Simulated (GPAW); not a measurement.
# Al (P-1) in GPAW: further runs

The runs below take Al through optical spectrum, with AM05, PBEsol.

Everything below comes from runs of GPAW 26.7.0. Logs are shortened: lines on timing, memory, paths and dates and some standing lists are left out, and cuts for length are marked. The log counts tension as positive stress, the text compression.

## Step 1: The cell of the first run

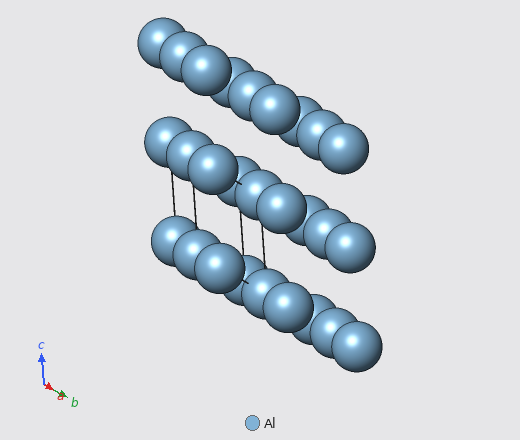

The structure, seen slightly off an axis (aluminium light blue).

This isn't the form of Al at room conditions, which is fcc.

## Step 2: Optical spectrum, AM05 (cell sheared at random, sigma 0.03, atoms nudged by 0.01 Å)

run.py

```python
from ase.dft.bandgap import bandgap
from ase.io import read, write
from gpaw import GPAW, PW, setup_paths
from gpaw.response.df import DielectricFunction

setup_paths.insert(0, '.')

atoms = read('Al.xyz')

calc = GPAW(mode=PW(400),
            xc='AM05',
            kpts={'size': (9, 10, 9), 'gamma': True},
            occupations={'name': 'fermi-dirac', 'width': 0.05},
            nbands=7,
            convergence={'density': 1e-06},
            maxiter=150,
            txt='gpaw.txt')
atoms.calc = calc
energy = atoms.get_potential_energy()
calc.write('gs.gpw')
write('result.traj', atoms)
print(f'Energy: {energy:.6f} eV')
print('Fermi level:', round(calc.get_fermi_level(), 4), 'eV')
print(f'Gap: {bandgap(calc)[0]:.4f} eV, direct: {bandgap(calc, direct=True)[0]:.4f} eV')

dense = calc.fixed_density(kpts={'size': (20, 22, 20), 'gamma': True},
                           nbands=18, convergence={'bands': 12, 'eigenstates': 1e-7},
                           update_fermi_level=True, txt='dense.txt')
dense.write('dense.gpw', mode='all')

df = DielectricFunction('dense.gpw', frequencies={'type': 'nonlinear', 'domega0': 0.05, 'omega2': 10},
                        eta=0.1, ecut=50, nbands=12, rate='eta', txt='df.txt')
for direction in ['x', 'y', 'z']:
    df.get_dielectric_function(xc='RPA', direction=direction, filename=f'df_{direction}.csv')
```

Al.xyz

```xyz
1
Lattice="-1.5759003900 1.6569236100 1.6579838500 1.4794763400 -1.5976414500 1.5022776300 1.6144548200 1.6361958800 -1.5987016800" Properties=species:S:1:pos:R:3 pbc="T T T"
Al     0.0000000000      0.0000000000      0.0000000000
```

Potentials or basis: PAW data sets generated in the run's folder for this functional, pw.

Started as:

```console
gpaw-setup -f AM05 Al
OMP_NUM_THREADS=1 python run.py
```

gpaw.txt:

```text
__  _  _
 | _ |_)|_||  |
 |__||  | ||/\| - 26.7.0

Input parameters:
  mode=PW(ecut=400.0),
  convergence={'density': 1e-06},
  kpts=MonkhorstPack(size=(9, 10, 9), gamma=True),
  maxiter=150,
  nbands=7,
  occupations=Occupations(name='fermi-dirac', width=0.05),
  xc=XC(name='AM05')

Diagonalizing LCAO Hamiltonian
Converting LCAO to pw mode

       Al

Atoms  # Å, Bohr magnetons
|   | symbol |        x |        y |        z |    initial magnetic moments |
|---|--------|----------|----------|----------|-----------------------------|
| 0 |     Al | 0.000000 | 0.000000 | 0.000000 | ( 0.0000,  0.0000,  0.0000) |

Unit cell  # Å
| periodic |         x |         y |         z |  lengths |     angles |
|----------|-----------|-----------|-----------|----------|------------|
|      yes | -1.575900 |  1.656924 |  1.657984 | 2.824494 | 110.774947 |
|      yes |  1.479476 | -1.597641 |  1.502278 | 2.645401 | 108.304896 |
|      yes |  1.614455 |  1.636196 | -1.598702 | 2.799901 | 109.449141 |

Number of symmetries: 2
Symmetry operations  # r_c * U_cc + t_c -> r_c
|   | kind |            matrix            |
|---|------|------------------------------|
| 0 |  E   |  1, 0, 0,  0, 1, 0,  0, 0, 1 |
| 1 |  i   | -1, 0, 0,  0,-1, 0,  0, 0,-1 |

BZ-sampling:
  Number of BZ points: 810
  Number of IBZ points: 406

  Monkhorst-Pack size: [9, 10, 9]
  Monkhorst-Pack shift: [0.0, 0.05, 0.0]

K-points  # in reciprocal-cell coordinates
|     |                                coordinates |     weight |
|-----|--------------------------------------------|------------|
|   0 | (  0.00000000,   0.00000000,   0.00000000) | 0.00123457 |
|   1 | (  0.00000000,   0.00000000,   0.11111111) | 0.00246914 |
|   2 | (  0.00000000,   0.00000000,   0.22222222) | 0.00246914 |
|   3 | (  0.00000000,   0.00000000,   0.33333333) | 0.00246914 |
|   4 | (  0.00000000,   0.00000000,   0.44444444) | 0.00246914 |
|   5 | (  0.00000000,   0.10000000,  -0.44444444) | 0.00246914 |
|   6 | (  0.00000000,   0.10000000,  -0.33333333) | 0.00246914 |
|   7 | (  0.00000000,   0.10000000,  -0.22222222) | 0.00246914 |
|   8 | (  0.00000000,   0.10000000,  -0.11111111) | 0.00246914 |
|   9 | (  0.00000000,   0.10000000,   0.00000000) | 0.00246914 |
| ... |                                            |            |
| 405 | (  0.44444444,   0.50000000,   0.44444444) | 0.00246914 |

Plane wave coefficients: 301
Cutoff: 400.0 eV

Spin-components: 1 (collinear spins)
Bands:           7
Projectors:      5
Spin-degeneracy: 2
Datatype:        complex128

Parallelization:
  kpt:    1
  domain: 1
  band:   1

Density:
  Valence electrons: 3.0
  Components: 1
  Grid points: [14 14 14]
  Charge: 0.0  # |e|

Potential:
  Grid points: [14 14 14]

species:
  Al:
    name:    Aluminium
    Z:       13.0
    valence: 3
    core:    10
    charge:  0.0  # [|e|]
    compensation charges:
      type: gauss
      rc: 0.34  # [Å]
      lmax: 2
    cutoffs:
      filter: 1.91  # [Å]
      core: 2.36  # [Å]
    projectors
    | kind |    occ | energy [eV] | rcut [Å] |
    |------|--------|-------------|----------|
    |   3s |  2.000 |      -7.679 |    1.085 |
    |   3p |  1.000 |      -2.667 |    1.085 |
    |    s |        |      19.533 |    1.085 |
    |    p |        |      24.545 |    1.085 |
    |    d |        |       0.000 |    1.085 |

    Using partial waves for Al as LCAO basis

Reference energy: -6581.333770  # eV

eigensolver:
  PPCG
  Converge bands: occupied
  niter=2

density mixing:
  MSR1-Mixer
  Pratt-step length: 0.05
  Maximum mixing coefficient: 0.75
  Old densities: 10
  SVD Regularization: 0.005
  Good broyden scale: 1.0
  Trust region scale: 1.0
  Backstep threshold: 4.0
  History deletion threshold: 6.0
  Fourier metric: weight=20.0, sigma=0.015

occupation numbers:
  Fermi-Dirac:
    width: 0.0500  # eV

poisson solver:
  ecut: 3200.0  # eV

xc functional:
  name: AM05 with 2 nearest neighbor stencil

convergence criteria:
- Maximum integral of absolute [dens]ity change: 1e-06 electrons / valence electron
- Maximum [total energy] change in last 3 cyles: 0.0005 eV / valence electron
- Maximum integral of absolute [eigenst]ate change: 4e-08 eV^2 / valence electron
maximum number of iterations: 150

SCF iterations
|iter     | |      energy | eigst |  dens |
|---------|-|-------------|-------|-------|
|iter:   1| |   -3.868767 | -0.23 |       |
|iter:   2| |   -3.868013 | -3.38 | -0.97 |
|iter:   3| |   -3.860044 | -2.97 | -0.99 |
|iter:   4| |   -3.860472 | -3.58 | -1.58 |
|iter:   5| |   -3.860528c| -5.78 | -2.73 |
|iter:   6| |   -3.860540c| -6.37 | -3.14 |
|iter:   7| |   -3.860540c| -7.87c| -4.42 |
|iter:   8| |   -3.860540c| -8.27c| -4.89 |
|iter:   9| |   -3.860540c| -9.79c| -6.02c|

Converged in 9 steps
Energy contributions relative to reference atoms: (reference = -6581.333770)

Energy contributions:
  Kinetic:           5.109666
  Coulomb:          -2.826297
  Zero:             -0.009353
  External:          0.000000
  Xc:               -6.132992
  Entropy:          -0.003130
  Spinorbit:         0.000000
  ----------------------------
  Free energy:      -3.862105
  Extrapolated:     -3.860540

dipole moment: (-2.605449, -2.910008, -2.680159)  # |e|*Ang

Fermi level: 7.389
Eigenvalues  # (at kpt = [0.000, 0.000, 0.000])
| band index |      eig [eV] | occ [0-2] |
|------------|---------------|-----------|
|          0 |        -3.938 |     2.000 |
|          1 |        19.879 |     0.000 |
|          2 |        20.726 |     0.000 |
|          3 |        21.222 |     0.000 |
|          4 |        21.397 |     0.000 |
|          5 |        21.906 |     0.000 |
|          6 |        23.421 |     0.000 |

No gap
No difference between direct/indirect transitions
# Writing to gs.gpw (mode='')
```

It took 6.7 min on 1 thread of Arm Neoverse V1, shared host; peak memory 0.96 GiB.

What came out:

```
Free energy            : -3.8621 eV
Band gap on the k mesh : none (metal or under the smearing width)
```

Dielectric function (mean over the directions given):
```csv
energy (eV),real part,imaginary part
1.15,-135.59,57.91
1.54,-89.97,30.72
2.00,-54.96,12.23
2.54,-33.97,6.30
2.91,-25.76,4.13
3.43,-18.34,2.34
3.89,-14.08,1.72
4.30,-11.41,1.27
4.79,-8.91,0.88
5.31,-7.13,0.70
5.68,-6.12,0.59
6.15,-5.06,0.43
6.63,-4.23,0.35
7.04,-3.62,0.29
7.55,-2.99,0.26
8.07,-2.52,0.22
8.43,-2.22,0.21
8.89,-1.89,0.19
9.47,-1.57,0.14
9.76,-1.41,0.14
10.26,-1.18,0.12
10.78,-0.97,0.11
11.20,-0.84,0.13
11.63,-0.72,0.10
12.19,-0.56,0.08
12.53,-0.47,0.07
13.00,-0.36,0.07
13.60,-0.26,0.08
13.97,-0.20,0.06
14.48,-0.11,0.05
15.00,-0.03,0.04
15.39,0.03,0.04
15.94,0.09,0.05
16.50,0.14,0.04
16.93,0.18,0.03
17.51,0.24,0.03
18.12,0.29,0.03
18.58,0.32,0.03
19.22,0.37,0.03
19.87,0.41,0.02
```

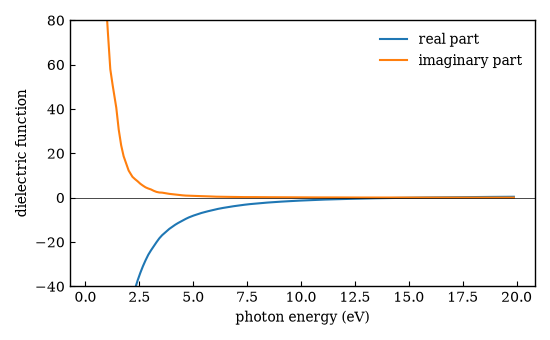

The dielectric function.

Caveat: the intraband term hangs on this k mesh; the long-wavelength limit can be off by a per cent or two; independent-particle spectra lack excitons.

## Step 3: Optical spectrum, PBEsol (cell sheared at random, sigma 0.03, atoms nudged by 0.01 Å)

run.py: that of step 2 with these lines changed.

```diff
@@ -10,3 +10,3 @@
 calc = GPAW(mode=PW(400),
-            xc='AM05',
+            xc='PBEsol',
             kpts={'size': (9, 10, 9), 'gamma': True},
```

Al.xyz is that of step 2.

Potentials or basis: PAW data sets generated in the run's folder for this functional, pw.

Started as:

```console
gpaw-setup -f PBEsol Al
OMP_NUM_THREADS=1 python run.py
```

gpaw.txt:

```text
__  _  _
 | _ |_)|_||  |
 |__||  | ||/\| - 26.7.0

Input parameters:
  mode=PW(ecut=400.0),
  convergence={'density': 1e-06},
  kpts=MonkhorstPack(size=(9, 10, 9), gamma=True),
  maxiter=150,
  nbands=7,
  occupations=Occupations(name='fermi-dirac', width=0.05),
  xc=XC(name='PBEsol')

Diagonalizing LCAO Hamiltonian
Converting LCAO to pw mode

       Al

Atoms  # Å, Bohr magnetons
|   | symbol |        x |        y |        z |    initial magnetic moments |
|---|--------|----------|----------|----------|-----------------------------|
| 0 |     Al | 0.000000 | 0.000000 | 0.000000 | ( 0.0000,  0.0000,  0.0000) |

Unit cell  # Å
| periodic |         x |         y |         z |  lengths |     angles |
|----------|-----------|-----------|-----------|----------|------------|
|      yes | -1.575900 |  1.656924 |  1.657984 | 2.824494 | 110.774947 |
|      yes |  1.479476 | -1.597641 |  1.502278 | 2.645401 | 108.304896 |
|      yes |  1.614455 |  1.636196 | -1.598702 | 2.799901 | 109.449141 |
[... 111 lines left out ...]
- Maximum integral of absolute [eigenst]ate change: 4e-08 eV^2 / valence electron
maximum number of iterations: 150

SCF iterations
|iter     | |      energy | eigst |  dens |
|---------|-|-------------|-------|-------|
|iter:   1| |   -3.970673 | -0.23 |       |
|iter:   2| |   -3.970411 | -3.38 | -0.99 |
|iter:   3| |   -3.965979 | -3.17 | -1.01 |
|iter:   4| |   -3.966161 | -3.89 | -1.58 |
|iter:   5| |   -3.966180c| -5.95 | -2.84 |
|iter:   6| |   -3.966183c| -6.55 | -3.25 |
|iter:   7| |   -3.966183c| -8.61c| -4.70 |
|iter:   8| |   -3.966183c| -9.56c| -5.25 |
|iter:   9| |   -3.966183c|-10.29c| -6.19c|

Converged in 9 steps
Energy contributions relative to reference atoms: (reference = -6590.127727)

Energy contributions:
  Kinetic:           5.590194
  Coulomb:          -3.281782
  Zero:             -0.007719
  External:          0.000000
  Xc:               -6.265296
  Entropy:          -0.003161
  Spinorbit:         0.000000
  ----------------------------
  Free energy:      -3.967764
  Extrapolated:     -3.966183

dipole moment: (-2.609498, -2.914530, -2.684324)  # |e|*Ang

Fermi level: 7.373
Eigenvalues  # (at kpt = [0.000, 0.000, 0.000])
| band index |      eig [eV] | occ [0-2] |
|------------|---------------|-----------|
|          0 |        -3.957 |     2.000 |
|          1 |        19.837 |     0.000 |
|          2 |        20.696 |     0.000 |
|          3 |        21.195 |     0.000 |
|          4 |        21.331 |     0.000 |
|          5 |        21.832 |     0.000 |
|          6 |        23.356 |     0.000 |

No gap
No difference between direct/indirect transitions
# Writing to gs.gpw (mode='')
```

df.txt:

```text
NonLinearFrequencyDescriptor(from 0.000 to 50.180 eV, 327 points)
NonLinearFrequencyDescriptor(from 0.000 to 50.180 eV, 327 points)

Calculating chi0 body with:
    Ground state adapter containing:
    Number of spins: 1
    Number of kpoints: 8800
    Number of irreducible kpoints: 4404
    Number of completely occupied states: 0
    Number of partially occupied states: 3

    Linear response parametrization:
    q_c: [0.0, 0.0, 0.0]
    Number of frequency points: 327
[... 43 lines left out ...]
    Number of kpoints: 8800
    Number of irreducible kpoints: 4404
    Number of completely occupied states: 0
    Number of partially occupied states: 3

Symmetries of q_c:
    Direct symmetries (Uq -> q): 2
    Indirect symmetries (TUq -> q): 0
In total 2 allowed symmetries.

Integral kind: intraband
Plasma frequency:
[[13.34-0.j    0.  -2.18j  0.  +2.3j ]
 [ 0.  -2.18j 13.6 +0.j    2.98+0.j  ]
 [ 0.  +2.3j   2.98+0.j   13.13+0.j  ]]

Finished calculating chi0
```

Wall time 6.6 min (1 thread of Arm Neoverse V1, shared host); peak memory 0.96 GiB.

Results:

```yaml
Free_energy: -3.9678 eV
Band_gap_on_the_k_mesh: none (metal or under the smearing width)
```

Dielectric function (mean over the directions given):
| energy (eV) | real part | imaginary part |
| --- | --- | --- |
| 1.15 | -137.49 | 56.80 |
| 2.00 | -55.17 | 11.54 |
| 3.04 | -23.84 | 3.48 |
| 3.89 | -14.09 | 1.65 |
| 4.94 | -8.34 | 0.83 |
| 5.76 | -5.95 | 0.54 |
| 6.79 | -3.98 | 0.31 |
| 7.63 | -2.91 | 0.26 |
| 8.71 | -2.01 | 0.19 |
| 9.56 | -1.52 | 0.13 |
| 10.57 | -1.05 | 0.11 |
| 11.41 | -0.79 | 0.11 |
| 12.42 | -0.50 | 0.07 |
| 13.36 | -0.29 | 0.08 |
| 14.35 | -0.14 | 0.05 |
| 15.26 | 0.01 | 0.04 |
| 16.36 | 0.13 | 0.04 |
| 17.36 | 0.23 | 0.03 |
| 18.58 | 0.32 | 0.03 |
| 19.87 | 0.41 | 0.02 |

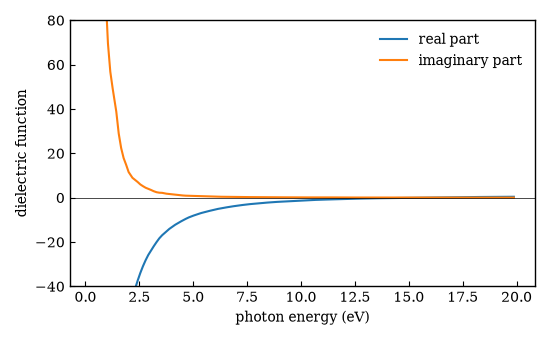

The dielectric function.

Caveat: the intraband term hangs on this k mesh; the long-wavelength limit can be off by a per cent or two; independent-particle spectra lack excitons.
